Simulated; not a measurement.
Cd₂SeS (space group P3m1, No. 156): the geometry relaxed with DFT r2SCAN, scalar-relativistic, plane waves, PAW.

```
Cd Se S
1.0
     4.25050    0.00000    0.00000
    -2.12525    3.68104    0.00000
     0.00000    0.00000    6.93060
Cd Se S
2 1 1
Cartesian
  0.0000 0.0000 3.3912
  0.0000 2.4540 0.0734
  0.0000 2.4540 4.3413
  0.0000 0.0000 0.8435
```

Describe the stacking along c, with columns A (0, 0), B (1/3, 2/3), C (2/3, 1/3) of the hexagonal mesh.

Cd(B) – S(A) – Cd(A) – Se(B) (four layers in 6.93 Å).

S and Se layers alone: AB, the hexagonal close-packed type.

Cd: two tetrahedral sites (per hexagonal cell).

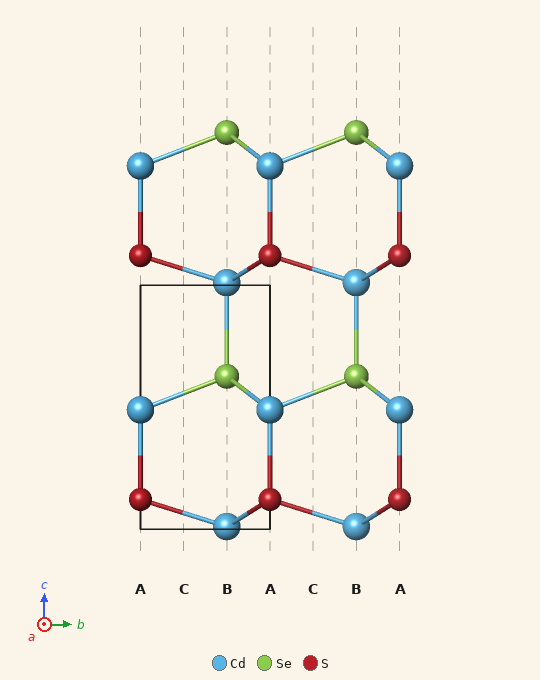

The picture looks along a close-packed row of the hexagonal mesh; c points upwards. The dashed lines mark the three columns A (0, 0), B (1/3, 2/3) and C (2/3, 1/3). The sequence starts with the first layer at or above the cell's origin.

Cost: a run of the r2SCAN cell relaxation behind this (4 atoms in its input) needed 80 s of wall time on one thread of Intel Xeon 6975P-C (Granite Rapids), with a peak memory of 0.73 GiB. The host was shared with other jobs. The program was a development build.
